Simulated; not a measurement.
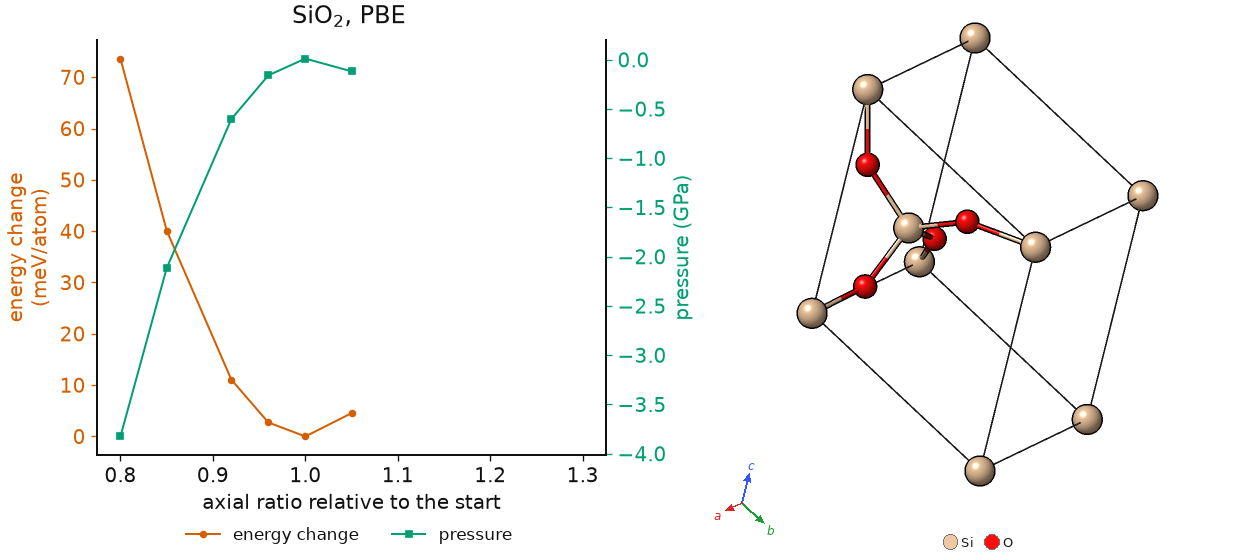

The picture above shows the energy change and pressure against relative axial ratio for SiO₂, space group I-42d (No. 122). The cell is drawn beside the plot.

The given structure:
```
CELL_PARAMETERS angstrom
-2.51337 2.51337 3.68939
2.51337 -2.51337 3.68939
2.51337 2.51337 -3.68939
ATOMIC_POSITIONS crystal
Si 0.00000 0.00000 0.00000
Si 0.75000 0.25000 0.50000
O 0.96701 0.62500 0.84201
O 0.37500 0.21701 0.34201
O 0.78299 0.12500 0.15799
O 0.87500 0.03299 0.65799
```

Computed with an electronic-structure code: deformation of a crystal at fixed volume, lengths along the axis scaled against those across it, fractional coordinates fixed, by plane-wave density functional theory with PAW datasets, free energies less that of the undisturbed cell, pressure positive in compression; scalar-relativistic. Level: PBE, no spin polarisation.

```json
{"setting": "wave cutoff", "value": "420 eV"}
{"setting": "k mesh", "value": "8×8×8"}
{"setting": "occupations", "value": "Gaussian"}
{"setting": "smearing width", "value": "0.05 eV"}
{"setting": "k shift", "value": "(0, 0, 0) (mesh steps)"}
{"setting": "start", "value": "relaxed"}
{"setting": "path", "value": "tetragonal"}
{"setting": "axis direction", "value": "(0, 0, 1) (Cartesian unit vector)"}
```

The points at relative axial ratio 1.10, 1.20 and 1.30 are left out of the plot. What values does the calculation give there?

| axial ratio relative to the start | energy change (meV/atom) | pressure (GPa) |
| --- | --- | --- |
| 1.10 | 18 | −0.575 |
| 1.20 | 73 | −2.248 |
| 1.30 | 168 | −4.584 |

Keep in mind: the atomic fractions, and in a volume scan the shape, are frozen while scaling, which makes layered, chain and framework solids too stiff.

Timing: 9 of the runs behind this (PBE single point; inputs of 6 atoms) needed 8.8 to 13 s of wall time each (median 9.5 s), on one thread of Arm Neoverse V2. Launch command: `dft run input.yaml --threads 1 --pin off --max-ram 2560MiB --backend cpu --events-out ev --progress --plain --runs-dir out`. The hosts were shared, so the times are rough. The program was a development build.
